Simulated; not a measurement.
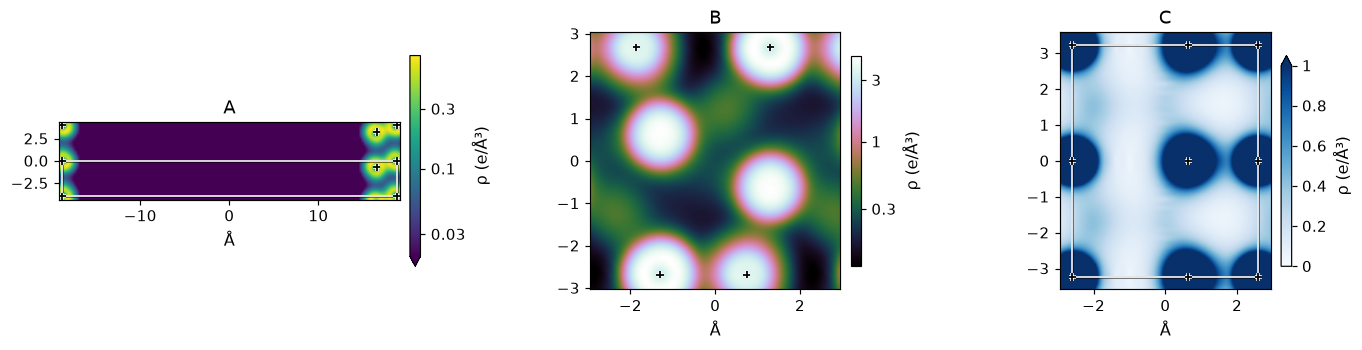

The valence charge density (pseudo) of 3 systems, each on a plane through atoms (crosses mark nuclei in the plane).

Method: DFT r2SCAN, scalar-relativistic, plane waves, PAW.

System 1: P, the (100) plane of the conventional cell. Space group Pmna; a cell that goes back to a database of computed crystals (as listed there, or changed since), not necessarily the ambient phase; not relaxed (largest force 1.8 eV/Å).

```xyz
4
Lattice="3.5373 0.0000 0.0000 0.0000 37.5486 0.0000 0.0000 0.0000 3.9918" Properties=species:S:1:pos:R:3 pbc="T T T"
P     0.0000   36.4319    2.3638
P     0.0000    1.1167    1.6281
P     1.7686    1.1167    0.3678
P     1.7686   36.4319    3.6240
```

System 2: TaN, the (011) plane of the conventional cell. Space group P-62m.

```
Ta N
1.0
     5.19963    0.00000    0.00000
    -2.59981    4.50301    0.00000
     0.00000    0.00000    2.91036
Ta N
3 3
Cartesian
  0.0000 3.0020 1.4552
  2.5998 1.5010 1.4552
  0.0000 0.0000 0.0000
  2.0404 0.0000 0.0000
  1.5796 2.7360 0.0000
  -1.0202 1.7670 0.0000
```

System 3: GaN, the (110) plane of the conventional cell. Space group Cmc2₁; changed on purpose from its base cell (strain +0.0600 x Voigt [1, 0, 0, 0, 0, 0], atoms carried along); not relaxed (largest force 0.5 eV/Å); computed pressure about −10 GPa in this cell.

Question: Which map belongs to which system?

Answer: Panel A is system 1, P: the plane holds P. P–P (2.35 Å): ρ is about 0.63 e/Å³ halfway. Panel B is system 2, TaN: the plane holds Ta and N. Ta–N (2.04 Å): the density is about 0.87 e/Å³ at the midpoint. Panel C is system 3, GaN: the plane holds Ga and N. Ga–N (1.95 Å): the density is about 0.76 e/Å³ at the midpoint.

Wall times: r2SCAN single point (2 runs, 4 atoms), 44 to 45 s each on one thread of Arm Neoverse V2; r2SCAN cell relaxation (6 atoms), 2.3 min on one thread of Intel Xeon 6975P-C (Granite Rapids). Launch command: `dft run input.yaml --threads 1 --pin off --max-ram 2560MiB --backend cpu --events-out ev --progress --plain --runs-dir out`. Each time covers all that its run computed. The hosts were shared with other jobs. The program was a development build.
